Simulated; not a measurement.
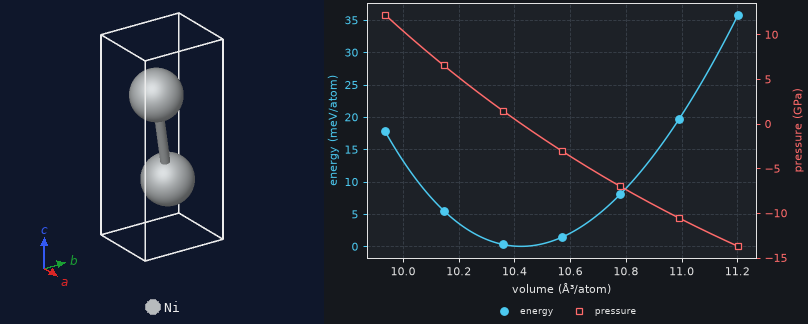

Caption: Energy and pressure against volume for Ni, space group P6_3/mmc (No. 194). The conventional cell is drawn beside the plot.

A third-order Birch–Murnaghan fit gives V0 = 10.42 Å³/atom, B0 = 227 GPa and B′ = 4.8. The energy is 17.80 meV/atom at volume 9.93 Å³/atom and 35.83 meV/atom at 11.20 Å³/atom; the lowest computed point is at volume 10.36 Å³/atom (0.30 meV/atom). The pressure falls from 12.22 GPa at volume 9.93 Å³/atom to −13.74 GPa at 11.20 Å³/atom, and changes sign near 10.43 Å³/atom.

How it was computed, with an electronic-structure code: plane-wave DFT, collinear spins; energies at scaled volumes of the given cell, shape and fractions fixed, counted from the fit's minimum, third-order Birch-Murnaghan fit. Level: PBEsol, collinear spin.

```json
{"setting": "k mesh", "value": "12×12×7"}
{"setting": "occupations", "value": "Fermi–Dirac"}
{"setting": "smearing width", "value": "0.05 eV"}
{"setting": "potentials", "value": "built-in PAW"}
{"setting": "wave cutoff", "value": "420 eV"}
{"setting": "density cutoff", "value": "1680 eV"}
```

Cell as given: a = 2.448 Å, b = 2.448 Å, c = 4.073 Å, α = 90.00°, β = 90.00°, γ = 120.00°; 2 atoms.

Note: the atomic fractions, and in a volume scan the shape, are frozen while scaling, which makes layered, chain and framework solids too stiff.

Time and hardware: the PBEsol equation of state behind this (2 atoms in its input) needed 31 s on 2 threads of Arm Neoverse V1. The host was shared, and the program was a development build.
